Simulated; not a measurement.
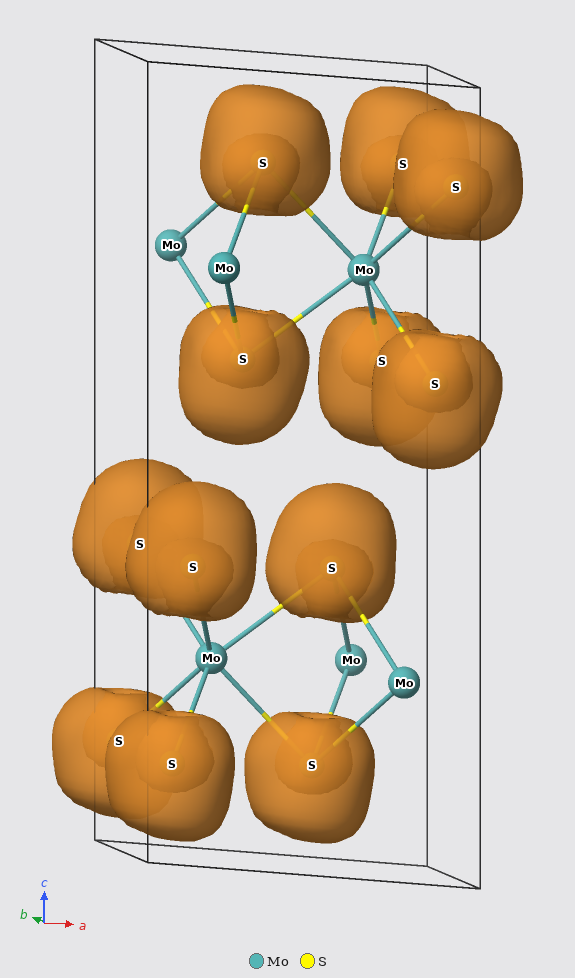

*MoS₂. Isosurface of the ELF at 0.75 (orange), seen slightly off an axis. Only the valence region is drawn (cores and ρ < 0.01 e/Å³ removed). Sticks mark near contacts.*

Space group C2/m; computed without spin polarisation.

Level of theory: DFT PBEsol, scalar-relativistic, plane waves, PAW.

```
Mo S
1.0
    -4.71215   -2.72056    0.00000
     1.57072   -2.72056    0.00000
     1.17804    0.68014   12.57882
Mo S
4 8
Cartesian
  -0.1963 -1.9271 3.1447
  -3.3378 -1.9271 3.1447
  -0.1964 -0.1134 9.4341
  -1.7671 -2.8339 9.4341
  -0.1964 -1.9271 7.8750
  -3.3378 -1.9271 7.8750
  -0.1963 -0.1134 1.5856
  -1.7671 -2.8339 1.5856
  -0.1963 -1.9271 10.9933
  -3.3378 -1.9271 10.9933
  -0.1963 -0.1133 4.7038
  -1.7670 -2.8339 4.7038
```

**Describe the localisation domains.**

The surface consists of eight regions wrapped around S (the valence shell of each), counted in one cell of 12 atoms. Any copies at cell faces, edges or corners count once.

Values along some short contacts:
Mo–S (2.39 Å): the ELF peaks at about 0.85 in the valence shell of S, 0.8 Å from its nucleus, and is about 0.45 at the midpoint.

Time and hardware: a run of the PBEsol single point behind this (6 atoms in its input) needed 6.3 s (wall time) on 2 threads of Arm Neoverse V2, with a peak memory of 0.47 GiB. Launch command: `dft run input.yaml --threads 2 --pin off --max-ram 5120MiB --backend cpu --events-out ev --progress --plain --runs-dir out`. The host was shared, and the program was a development build.
